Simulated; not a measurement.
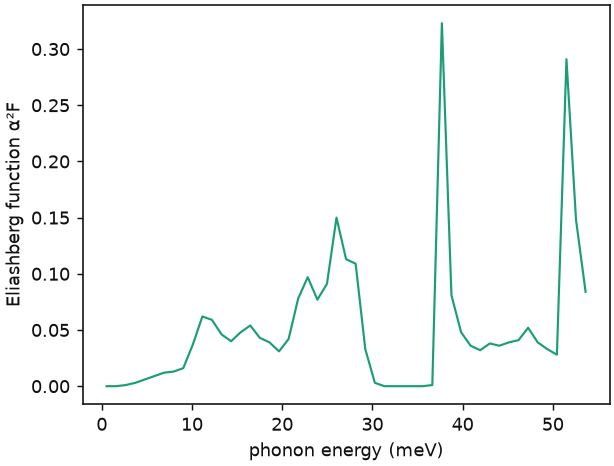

The figure shows the Eliashberg function α²F against phonon energy for CaSi₂, space group P-3m1 (No. 164).

Structure:
```xyz
3
Lattice="3.8679 0.0000 0.0000 -1.9340 3.3497 0.0000 0.0000 0.0000 4.8293" Properties=species:S:1:pos:R:3 pbc="T T T"
Ca    0.0000    0.0000    0.0000
Si    0.0000    2.2332    1.9982
Si    1.9340    1.1166    2.8311
```

Computed with an electronic-structure code: plane-wave density functional theory, PAW datasets, Methfessel-Paxton smearing 0.2 eV: Eliashberg function alpha2F from a displaced supercell, averaged over each step of the axis. Level: PBEsol, no spin polarisation.

- PAW set: soft_2
- wave cutoff: 420 eV
- k mesh: 10×10×8
- supercell: (2, 2, 2)
- fine mesh: 20×20×16

### Where are the peaks of the Eliashberg function, and where does it end?

The strongest peak lies near 37.7 meV, with others near 22.8, 26.0 and 51.5 meV; the spectrum ends near 54.2 meV.

Keep in mind: not converged in the fine mesh; small supercell, couplings not converged in it.

The PBEsol phonon run behind this took 4.4 min on 8 threads of Arm Neoverse N1, with a peak memory of 3 GiB. Launch command: `dft run input.yaml --threads 8 --pin off --max-ram 15360MiB --backend cpu --events-out ev --progress --plain --runs-dir out`. The host was shared, so the time is rough. The program was a development build.
